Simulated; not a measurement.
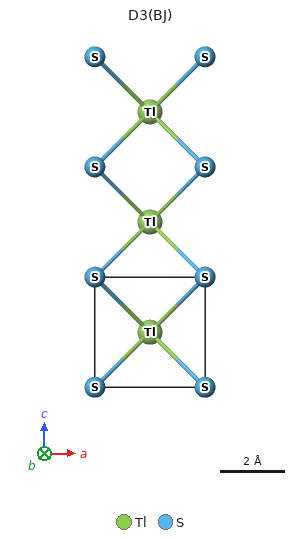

Solid TlS (set up in Pm-3m), relaxed (cell and atoms) with several dispersion corrections. The picture shows the result with D3(BJ). A ball-and-stick model of the cell of the calculation, repeated 1 × 1 × 3 with one cell outlined, seen along the b axis.

Computed with an electronic-structure code: PBEsol, built-in PAW. (plane-wave cutoff 420 eV; k-point mesh 7 × 7 × 7; occupations fermi-dirac; smearing width 0.05 eV; no spin polarisation; cell and atoms relaxed; force threshold 0.01 eV/Å)

| dispersion correction | volume (Å³/atom) | a (Å) |
| --- | --- | --- |
| D3(BJ) | 20.667 | 3.458 |
| D4 | 21.046 | 3.479 |
| none | 21.643 | 3.511 |
| D3(BJ)-ATM | ? | ? |

Estimate the missing row from the others, and compare with the calculation.

With D3(BJ)-ATM the volume falls between D3(BJ) (20.667) and D4 (21.046). The calculation gives 20.787 Å³/atom (a = 3.464 Å). In order of volume: D3(BJ) < D3(BJ)-ATM < D4 < none; the spread is 4.7 %.

Whether another phase lies lower wasn't checked.

Run times: 4 timed runs behind this (inputs of 2 atoms) took 2.2 to 2.5 s of wall time each, on 2 threads of Intel Xeon 6975P-C (Granite Rapids). For example: PBEsol+D3(BJ) cell relaxation, 2.2 s; PBEsol cell relaxation, 2.3 s. This isn't a like-for-like benchmark. The hosts were shared, and the program was a development build.
